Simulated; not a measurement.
## Geometry relaxation of C (part 1 of 2)

The run: geometry relaxation of C (16 atoms in the cell). Method and program: DFT PBE, scalar-relativistic, plane waves, PAW, no spin polarisation.

The structure derives from an entry of the Crystallography Open Database. It belongs to a series of runs on one base structure; here: cell sheared at random, sigma 0.01, atoms nudged by 0.01 A; relaxed back.

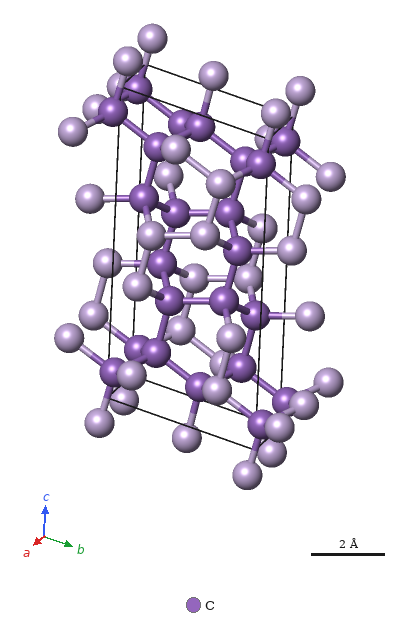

Fig. 1: The structure as given in the input (ball-and-stick view of the cell of the calculation, seen slightly off an axis; neighbours outside the cell are drawn fainter). An atom can appear more than once, as a periodic image. Near neighbours in the periodic cell (some may lie outside the picture): C has 4 C at 1.50 to 1.60 Å.

## Summary

- outcome: converged
- space group (tolerance 0.01 Å): P1 (1) → P6₃/mmc (194)
- electrons treated: 64
- free energy: −4012.7789 eV
- Fermi energy: 15.634 eV
- gap on the k-point mesh: 4.56 eV
- pressure: 0.00 GPa
- final volume: 91.20 Å³
- largest force (length of the vector) at the end: under 0.001 eV/Å
- final cell: a = 2.518 Å, b = 4.361 Å, c = 8.678 Å, α = 104.55°, β = 98.34°, γ = 90.00°
- hardware: 2 threads of Intel Xeon (Sapphire Rapids), 32 GiB of memory available, shared host
- wall time: 4 min (CPU time 7.9 min)
- peak memory: 1.1 GiB

## Input
```yaml
crystal:
  lattice:
    - [-2.4790520319, 0.0071166545, 0.0173067162]
    - [-0.0123264071, 4.4373280375, 0.0170266044]
    - [1.3027678913, -2.2546433608, -8.3055693058]
  atoms:
    - { symbol: C, position: [0.4504029901, 0.4560785272, 0.9075094833] }
    - { symbol: C, position: [0.9586686038, 0.9497638696, 0.9078637945] }
    - { symbol: C, position: [0.7072581083, 0.7053562522, 0.4078665873] }
    - { symbol: C, position: [0.2101072312, 0.2033204038, 0.4068231515] }
    - { symbol: C, position: [0.2947407474, 0.2953967249, 0.591859827] }
    - { symbol: C, position: [0.7925451345, 0.7974320356, 0.5909130312] }
    - { symbol: C, position: [0.5423439099, 0.5442862086, 0.0930318618] }
    - { symbol: C, position: [0.0467055809, 0.0488255987, 0.0935420308] }
    - { symbol: C, position: [0.9255083723, 0.2573400739, 0.8438026192] }
    - { symbol: C, position: [0.4195340774, 0.7603380702, 0.8455115604] }
    - { symbol: C, position: [0.1735188845, 0.8364231345, 0.3453086875] }
    - { symbol: C, position: [0.6653688655, 0.3383372538, 0.3439926441] }
    - { symbol: C, position: [0.8297657823, 0.1608842416, 0.655701923] }
    - { symbol: C, position: [0.3324732643, 0.6570749966, 0.656907505] }
    - { symbol: C, position: [0.0752009406, 0.741919593, 0.1541195419] }
    - { symbol: C, position: [0.5758575069, 0.2472230158, 0.1552457514] }
basis:
  ecutwfc: 420
kpoints:
  mp_grid: { grid: [8, 8, 8] }
hamiltonian:
  xc: pbe
scf:
  occupations: { method: gaussian, width: 0.05 }
output:
  forces: true
  stress: true
  eigenvalues: true
relax:
  adjacent_minimum: "off"
  f_tol: 0.01
  max_steps: 80
  cell: { stress_tol: 0.1 }
```

Launched with:
```bash
dft run input.yaml --threads 2 --pin off --max-ram 5120MiB --backend cpu --events-out ev --progress --plain --runs-dir out
```

## Output
```
Engine: dft, x86_64-unknown-linux-gnu
Pseudopotentials: kind: paw
Pseudopotential: C, paw, valence charge 4, recommended cutoff 420 eV (normal), C.paw
Functional definition: PBE
  parameter kappa = 0.804
  parameter beta = 0.06672455060314922
  exchange = pbe_x(kappa = kappa, mu = beta*pi^2/3)
  correlation = pbe_c(beta = beta)
Crystal: 16 atoms, lattice volume = 91.169 Å³
Basis set: ecut = 420 eV, 1789 PW (Γ), exchange–correlation on 36×60×120 points (8 copies of the dense FFT grid, shifted against one another)
Bands: 48, of which v1, the nominal top of the filled ones, is band 32 counted from 1 (31 counted from 0)
Symmetry: 1 space group operations
Space group: P1 (ITA 1), of the structure as read, at distance tolerance 4.5e-5 Å
k-points: 260 of 512 (time reversal used)
Non-local potential: C, projectors of the file, l = 0: 2, l = 1: 2, l = 2: 1
PAW form: soft (Blöchl's): semilocal exchange-correlation on the pseudo side does not see the compensation charge
PAW one-centre angular grid: C, 110 points (default); XC on 64 Gauss nodes
Initial density: superposition of atomic densities (neutral atoms: chi_scale 0, normalization atom), corrected by the library's trained network
Initial wavefunctions: pseudopotential atomic-orbital guess
Functional: x = pbe(κ = 0.804, μ = 0.2195149727645171), c = pbe(β = 0.06672455060314922)
SCF iter   1: F=—  HF=-4012.452555 eV  |F-HF|=—  |Δ(HF+E_count)|=         —  Δρ=3.20e-3  dr2=6.78e-3  ethr=1.77e-3  ⟨swp⟩=5.9  Hψ=56708  notcnv=0  defer=624
preconditioner: auto → Resta (q_TF=auto, 2.572 Å⁻¹)  ε∞=4.4  [insulator: Δε(μ)=3.899 eV  Ē_g=16.898 eV  σ=0.050 eV  W_gap=1.00  n_scr=22 (ndim 8)  ℏωp=31.1 eV  f_vac=0.000  D(μ)=0.00/eV (n_scr^D=0)  ε∞_Penn≈4.4]
SCF iter   2: F=—  HF=-4012.452171 eV  |F-HF|=—  |Δ(HF+E_count)|=   3.84e-4  Δρ=1.67e-3  dr2=1.76e-3  ethr=1.06e-5  ⟨swp⟩=2.5  Hψ=21335  notcnv=0  defer=1135
SCF iter   3: F=—  HF=-4012.452254 eV  |F-HF|=—  |Δ(HF+E_count)|=   8.39e-5  Δρ=2.26e-4  dr2=2.71e-5  ethr=2.75e-6  ⟨swp⟩=2.0  Hψ=16253  notcnv=0  defer=1135
SCF iter   4: F=—  HF=-4012.452290 eV  |F-HF|=—  |Δ(HF+E_count)|=   3.53e-5  Δρ=6.57e-5  dr2=3.92e-6  ethr=4.23e-8  ⟨swp⟩=2.0  Hψ=18185  notcnv=0  defer=1135
SCF iter   5: F=—  HF=-4012.452291 eV  |F-HF|=—  |Δ(HF+E_count)|=   1.32e-6  Δρ=1.96e-5  dr2=2.56e-7  ethr=6.12e-9  ⟨swp⟩=2.0  Hψ=18196  notcnv=0  defer=1135
SCF iter   6: F=-4012.452291 eV  HF=-4012.452291 eV  |F-HF|=5.37e-9  |Δ(HF+E_count)|=   8.36e-8  Δρ=5.51e-6  dr2=1.74e-8  ethr=1.56e-10  ⟨swp⟩=11.8  Hψ=58420  notcnv=0
SCF 1 converged in 6 iterations: F = -4012.452291 eV  dr2 = 1.74e-8
  greatest PAW one-centre occupation: 0.646 electrons in one spin orbital (limit 2), on the C atom at site 2 (counted from 0), in its partial waves of l = 0
relax step   1: F+E_penalty+E_count = -4012.45229121 eV  Δ(F+E_penalty+E_count) = +0.000e0 eV  max|allowed force component| = 1.477e0 eV/Å  Δτ_max = 0.0000 Å  P = +0.804 GPa  Ω = 91.169 Å³  (6 SCF iters, dr2 threshold 1.00e-7 eV, accepted)
Crystal: 16 atoms, lattice volume = 91.241 Å³
Basis set: ecut = 420 eV, 1805 PW (Γ), exchange–correlation on 36×60×120 points (8 copies of the dense FFT grid, shifted against one another)
Initial density: handed on by an earlier stage of this run
Initial wavefunctions: those handed on with the density
iter 1 solved again at ethr=3.70e-5 eV; its pass at ethr=3.10e-3 eV (dr2=2.37e-2 eV) is discarded
SCF iter   1: F=—  HF=-4012.691299 eV  |F-HF|=—  |Δ(HF+E_count)|=         —  Δρ=7.89e-3  dr2=2.35e-2  ethr=3.70e-5  ⟨swp⟩=4.7  Hψ=69337  notcnv=0  defer=25
preconditioner: auto → Resta (q_TF=auto, 2.572 Å⁻¹)  ε∞=4.4  [insulator: Δε(μ)=4.034 eV  Ē_g=16.922 eV  σ=0.050 eV  W_gap=1.00  n_scr=22 (ndim 8)  ℏωp=31.1 eV  f_vac=0.000  D(μ)=0.00/eV (n_scr^D=0)  ε∞_Penn≈4.4]
SCF iter   2: F=—  HF=-4012.688440 eV  |F-HF|=—  |Δ(HF+E_count)|=   2.86e-3  Δρ=4.21e-3  dr2=6.16e-3  ethr=3.67e-5  ⟨swp⟩=1.1  Hψ=12692  notcnv=0  defer=10
SCF iter   3: F=—  HF=-4012.687671 eV  |F-HF|=—  |Δ(HF+E_count)|=   7.69e-4  Δρ=5.20e-4  dr2=1.86e-4  ethr=9.62e-6  ⟨swp⟩=2.7  Hψ=20670  notcnv=0  defer=9
SCF iter   4: F=—  HF=-4012.687652 eV  |F-HF|=—  |Δ(HF+E_count)|=   1.92e-5  Δρ=1.21e-4  dr2=7.64e-6  ethr=2.90e-7  ⟨swp⟩=2.5  Hψ=19070  notcnv=0  defer=9
SCF iter   5: F=-4012.687655 eV  HF=-4012.687655 eV  |F-HF|=4.00e-7  |Δ(HF+E_count)|=   2.73e-6  Δρ=2.94e-5  dr2=7.41e-7  ethr=2.50e-9  ⟨swp⟩=10.8  Hψ=67130  notcnv=0
SCF 2 converged in 5 iterations: F = -4012.687655 eV  dr2 = 7.41e-7
  greatest PAW one-centre occupation: 0.645 electrons in one spin orbital (limit 2), on the C atom at site 2 (counted from 0), in its partial waves of l = 0
relax step   2: F+E_penalty+E_count = -4012.68765457 eV  Δ(F+E_penalty+E_count) = -2.354e-1 eV  max|allowed force component| = 1.134e0 eV/Å  Δτ_max = 0.0354 Å  P = -0.134 GPa  Ω = 91.241 Å³  energy of the carried Pulay correction = -4.651e-4 eV  (5 SCF iters, dr2 threshold 1.60e-6 eV, accepted)
Crystal: 16 atoms, lattice volume = 91.190 Å³
iter 1 solved again at ethr=2.67e-5 eV; its pass at ethr=3.10e-3 eV (dr2=1.71e-2 eV) is discarded
SCF iter   1: F=—  HF=-4012.781731 eV  |F-HF|=—  |Δ(HF+E_count)|=         —  Δρ=5.72e-3  dr2=1.71e-2  ethr=2.67e-5  ⟨swp⟩=4.4  Hψ=58664  notcnv=0  defer=25
preconditioner: auto → Resta (q_TF=auto, 2.572 Å⁻¹)  ε∞=4.4  [insulator: Δε(μ)=4.538 eV  Ē_g=16.934 eV  σ=0.050 eV  W_gap=1.00  n_scr=22 (ndim 8)  ℏωp=31.1 eV  f_vac=0.000  D(μ)=0.00/eV (n_scr^D=0)  ε∞_Penn≈4.4]
SCF iter   2: F=—  HF=-4012.777599 eV  |F-HF|=—  |Δ(HF+E_count)|=   4.13e-3  Δρ=2.91e-3  dr2=4.00e-3  ethr=2.67e-5  ⟨swp⟩=1.7  Hψ=15097  notcnv=0  defer=13
SCF iter   3: F=—  HF=-4012.776392 eV  |F-HF|=—  |Δ(HF+E_count)|=   1.21e-3  Δρ=3.52e-4  dr2=7.72e-5  ethr=6.26e-6  ⟨swp⟩=2.5  Hψ=19577  notcnv=0  defer=14
SCF iter   4: F=—  HF=-4012.776408 eV  |F-HF|=—  |Δ(HF+E_count)|=   1.52e-5  Δρ=9.02e-5  dr2=3.34e-6  ethr=1.21e-7  ⟨swp⟩=2.2  Hψ=19014  notcnv=0  defer=14
SCF iter   5: F=-4012.776409 eV  HF=-4012.776409 eV  |F-HF|=6.11e-8  |Δ(HF+E_count)|=   1.67e-6  Δρ=1.72e-5  dr2=2.35e-7  ethr=2.50e-9  ⟨swp⟩=11.1  Hψ=65670  notcnv=0
SCF 3 converged in 5 iterations: F = -4012.776409 eV  dr2 = 2.35e-7
  greatest PAW one-centre occupation: 0.644 electrons in one spin orbital (limit 2), on the C atom at site 0 (counted from 0), in its partial waves of l = 0
relax step   3: F+E_penalty+E_count = -4012.77640915 eV  Δ(F+E_penalty+E_count) = -8.875e-2 eV  max|allowed force component| = 2.611e-2 eV/Å  Δτ_max = 0.0246 Å  P = +0.023 GPa  Ω = 91.190 Å³  energy of the carried Pulay correction = -1.333e-4 eV  (5 SCF iters, dr2 threshold 1.60e-6 eV, accepted)
Crystal: 16 atoms, lattice volume = 91.194 Å³
iter 1 solved again at ethr=1.43e-7 eV; its pass at ethr=3.10e-3 eV (dr2=9.16e-5 eV) is discarded
SCF iter   1: F=—  HF=-4012.776521 eV  |F-HF|=—  |Δ(HF+E_count)|=         —  Δρ=4.53e-4  dr2=8.98e-5  ethr=1.43e-7  ⟨swp⟩=2.2  Hψ=42017  notcnv=0
preconditioner: auto → Resta (q_TF=auto, 2.572 Å⁻¹)  ε∞=4.4  [insulator: Δε(μ)=4.556 eV  Ē_g=16.933 eV  σ=0.050 eV  W_gap=1.00  n_scr=22 (ndim 8)  ℏωp=31.1 eV  f_vac=0.000  D(μ)=0.00/eV (n_scr^D=0)  ε∞_Penn≈4.4]
SCF iter   2: F=—  HF=-4012.776522 eV  |F-HF|=—  |Δ(HF+E_count)|=   1.40e-6  Δρ=2.39e-4  dr2=2.35e-5  ethr=1.40e-7  ⟨swp⟩=1.0  Hψ=12480  notcnv=0
SCF iter   3: F=—  HF=-4012.776516 eV  |F-HF|=—  |Δ(HF+E_count)|=   5.67e-6  Δρ=2.12e-5  dr2=2.71e-7  ethr=3.67e-8  ⟨swp⟩=2.2  Hψ=20251  notcnv=0
SCF iter   4: F=-4012.776516 eV  HF=-4012.776516 eV  |F-HF|=5.92e-9  |Δ(HF+E_count)|=   3.45e-8  Δρ=6.29e-6  dr2=1.37e-8  ethr=7.20e-11  ⟨swp⟩=12.1  Hψ=64271  notcnv=0
SCF 4 converged in 4 iterations: F = -4012.776516 eV  dr2 = 1.37e-8
  greatest PAW one-centre occupation: 0.644 electrons in one spin orbital (limit 2), on the C atom at site 6 (counted from 0), in its partial waves of l = 0
relax step   4: F+E_penalty+E_count = -4012.77651621 eV  Δ(F+E_penalty+E_count) = -1.071e-4 eV  max|allowed force component| = 2.587e-3 eV/Å  Δτ_max = 0.0020 Å  P = +0.003 GPa  Ω = 91.194 Å³  energy of the carried Pulay correction = -1.599e-4 eV  (4 SCF iters, dr2 threshold 4.61e-8 eV, accepted)
Initial wavefunctions: pseudopotential atomic-orbital guess (no wavefunctions were taken with the density)
iter 1 solved again at ethr=2.16e-8 eV; its pass at ethr=3.10e-3 eV (dr2=1.38e-5 eV) is discarded
SCF iter   1: F=—  HF=-4012.778781 eV  |F-HF|=—  |Δ(HF+E_count)|=         —  Δρ=1.86e-4  dr2=3.49e-6  ethr=2.16e-8  ⟨swp⟩=3.5  Hψ=94839  notcnv=0
preconditioner: auto → Resta (q_TF=auto, 2.572 Å⁻¹)  ε∞=4.4  [insulator: Δε(μ)=4.557 eV  Ē_g=16.933 eV  σ=0.050 eV  W_gap=1.00  n_scr=22 (ndim 8)  ℏωp=31.1 eV  f_vac=0.000  D(μ)=0.00/eV (n_scr^D=0)  ε∞_Penn≈4.4]
SCF iter   2: F=—  HF=-4012.778813 eV  |F-HF|=—  |Δ(HF+E_count)|=   3.19e-5  Δρ=1.00e-4  dr2=1.02e-6  ethr=5.45e-9  ⟨swp⟩=2.0  Hψ=20564  notcnv=0
SCF iter   3: F=-4012.778817 eV  HF=-4012.778817 eV  |F-HF|=1.65e-9  |Δ(HF+E_count)|=   4.33e-6  Δρ=1.93e-6  dr2=5.42e-10  ethr=1.00e-12  ⟨swp⟩=7.0  Hψ=62178  notcnv=0
SCF 5 converged in 3 iterations: F = -4012.778817 eV  dr2 = 5.42e-10
relax step   5: F+E_penalty+E_count = -4012.77881703 eV  Δ(F+E_penalty+E_count) = -2.301e-3 eV  max|allowed force component| = 4.804e-3 eV/Å  Δτ_max = 0.0000 Å  P = +0.042 GPa  Ω = 91.194 Å³  stress off target by 2.78e-1 GPa  SCF on the basis re-selected at this cell (its energy is not comparable with the rows above)  (3 SCF iters)
basis re-selected at this cell: Δ(F+E_penalty+E_count) = -2.301e-3 eV, ΔP = +0.039 GPa vs the last step (what re-selecting the basis moved, of the pressure what is left beyond the Pulay correction that the steps carried, after the strain that the cell walked since its last selection, with what the two solves' SCF thresholds leave and, on support functions, any second-order correction that the steps lacked; it is no measure of the basis error at this ecutwfc). This SCF's stress stands 2.78e-1 GPa from its target on what of the cell is left free (relax.cell.stress_tol is 1.00e-1 GPa) and its largest allowed force component is 4.80e-3 eV/Å (relax.f_tol is 1.00e-2 eV/Å): not within both, so this SCF does not close the relaxation
Crystal: 16 atoms, lattice volume = 91.203 Å³
Basis set: ecut = 420 eV, 1813 PW (Γ), exchange–correlation on 36×60×120 points (8 copies of the dense FFT grid, shifted against one another)
iter 1 solved again at ethr=5.74e-9 eV; its pass at ethr=3.10e-3 eV (dr2=3.68e-6 eV) is discarded
SCF iter   1: F=—  HF=-4012.778771 eV  |F-HF|=—  |Δ(HF+E_count)|=         —  Δρ=9.23e-5  dr2=3.88e-6  ethr=5.74e-9  ⟨swp⟩=3.0  Hψ=45901  notcnv=0
preconditioner: auto → Resta (q_TF=auto, 2.572 Å⁻¹)  ε∞=4.4  [insulator: Δε(μ)=4.558 eV  Ē_g=16.932 eV  σ=0.050 eV  W_gap=1.00  n_scr=22 (ndim 8)  ℏωp=31.1 eV  f_vac=0.000  D(μ)=0.00/eV (n_scr^D=0)  ε∞_Penn≈4.4]
SCF iter   2: F=—  HF=-4012.778790 eV  |F-HF|=—  |Δ(HF+E_count)|=   1.91e-5  Δρ=4.94e-5  dr2=1.09e-6  ethr=5.74e-9  ⟨swp⟩=1.7  Hψ=16938  notcnv=0
SCF iter   3: F=-4012.778790 eV  HF=-4012.778790 eV  |F-HF|=8.76e-10  |Δ(HF+E_count)|=   3.26e-7  Δρ=2.71e-6  dr2=4.08e-9  ethr=3.02e-10  ⟨swp⟩=8.4  Hψ=66693  notcnv=0
SCF 6 converged in 3 iterations: F = -4012.778790 eV  dr2 = 4.08e-9
  greatest PAW one-centre occupation: 0.644 electrons in one spin orbital (limit 2), on the C atom at site 2 (counted from 0), in its partial waves of l = 0
relax step   6: F+E_penalty+E_count = -4012.77878990 eV  Δ(F+E_penalty+E_count) = +2.712e-5 eV  max|allowed force component| = 3.948e-4 eV/Å  Δτ_max = 0.0001 Å  P = -0.001 GPa  Ω = 91.203 Å³  energy of the carried Pulay correction = -5.959e-5 eV  (3 SCF iters, dr2 threshold 1.93e-7 eV, accepted)
iter 1 solved again at ethr=1.75e-8 eV; its pass at ethr=3.10e-3 eV (dr2=1.12e-5 eV) is discarded
SCF iter   1: F=—  HF=-4012.778834 eV  |F-HF|=—  |Δ(HF+E_count)|=         —  Δρ=4.28e-6  dr2=5.42e-9  ethr=1.75e-8  ⟨swp⟩=3.6  Hψ=94980  notcnv=0
preconditioner: auto → Resta (q_TF=auto, 2.572 Å⁻¹)  ε∞=4.4  [insulator: Δε(μ)=4.560 eV  Ē_g=16.932 eV  σ=0.050 eV  W_gap=1.00  n_scr=22 (ndim 8)  ℏωp=31.1 eV  f_vac=0.000  D(μ)=0.00/eV (n_scr^D=0)  ε∞_Penn≈4.4]
SCF iter   2: F=—  HF=-4012.778855 eV  |F-HF|=—  |Δ(HF+E_count)|=   2.07e-5  Δρ=2.08e-6  dr2=1.27e-9  ethr=8.47e-12  ⟨swp⟩=2.9  Hψ=23490  notcnv=0
SCF iter   3: F=-4012.778855 eV  HF=-4012.778855 eV  |F-HF|=1.41e-10  |Δ(HF+E_count)|=   1.81e-9  Δρ=5.53e-7  dr2=1.25e-10  ethr=1.00e-12  ⟨swp⟩=7.5  Hψ=45089  notcnv=0
SCF 7 converged in 3 iterations: F = -4012.778855 eV  dr2 = 1.25e-10
relax step   7: F+E_penalty+E_count = -4012.77885491 eV  Δ(F+E_penalty+E_count) = -6.500e-5 eV  max|allowed force component| = 4.212e-4 eV/Å  Δτ_max = 0.0000 Å  P = -0.000 GPa  Ω = 91.203 Å³  stress off target by 4.02e-3 GPa  SCF on the basis re-selected at this cell (its energy is not comparable with the rows above)  (3 SCF iters)
```

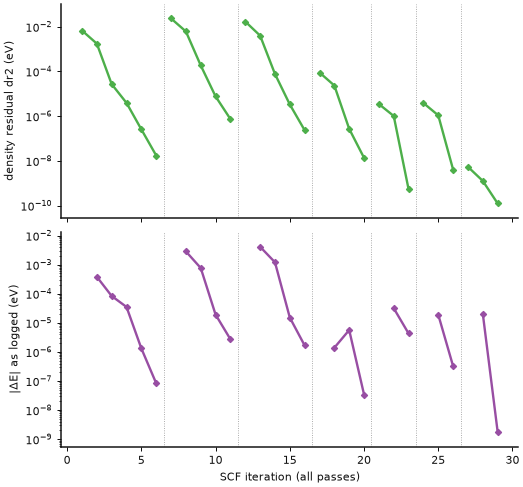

Fig. 2: Convergence of the self-consistent field: density residual dr2 and size of the energy change against the SCF iteration. The dotted lines part the SCF passes of the relaxation: geometry steps, rejected trials and re-solves on a re-selected basis. The 7 passes take 3 to 6 iterations each, 29 in all.

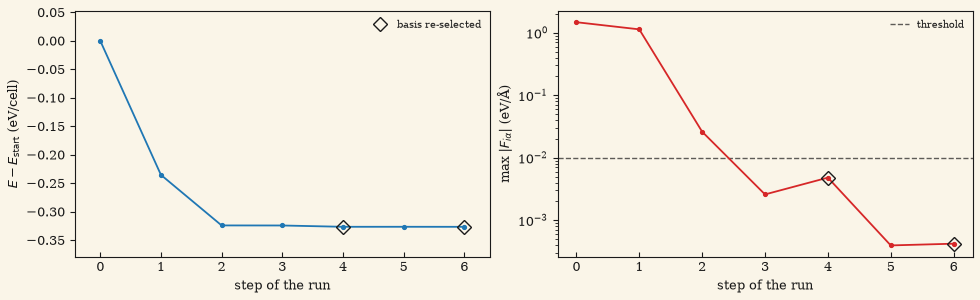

Fig. 3: Progress of the relaxation, step by step (the first geometry is step 0 here and step 1 in the log).

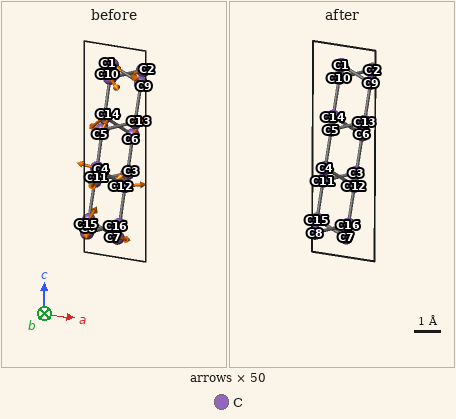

Fig. 4: Before (left) and after (right) the relaxation, at one scale (ball-and-stick view of the cell of the calculation, along the b axis). The orange arrows give the displacements (without the part carried along by the change of the cell), magnified 50 times. C14 moves most relative to the cell: 0.026 Å. The drawn cell changes at constant volume: a 2.479 → 2.518 Å (+1.6 %), b 4.437 → 4.361 Å (−1.7 %), c 8.704 → 8.678 Å (−0.3 %), α 105.3° → 104.6°, β 99.0° → 98.3°, γ 89.7° → 90.0°. Distances before and after: C2–C9 1.602 → 1.544 Å, C2–C10 1.500 → 1.544 Å, C1–C10 1.578 → 1.544 Å, C3–C12 1.575 → 1.544 Å. Among the angles that change: C6–C14–C6 105.2° → 109.3°, C15–C8–C16 111.3° → 109.3°. The space group (tolerance 0.01 Å) goes from P1 (No. 1) to P6_3/mmc (No. 194). After 4 geometry steps the energy has fallen by 0.326 eV per cell of the calculation. Largest force component: 1.5 eV/Å at the start, 0.00042 eV/Å at the end. The pressure goes from 0.80 to 0.00 GPa. The energy change given includes the shifts at the re-selections in mid-walk, which come without any move. A last SCF at the same geometry on a re-selected plane-wave basis shifts the energy by −0.1 meV per cell of the calculation. (Atoms are counted from 1 in the order of the input.)
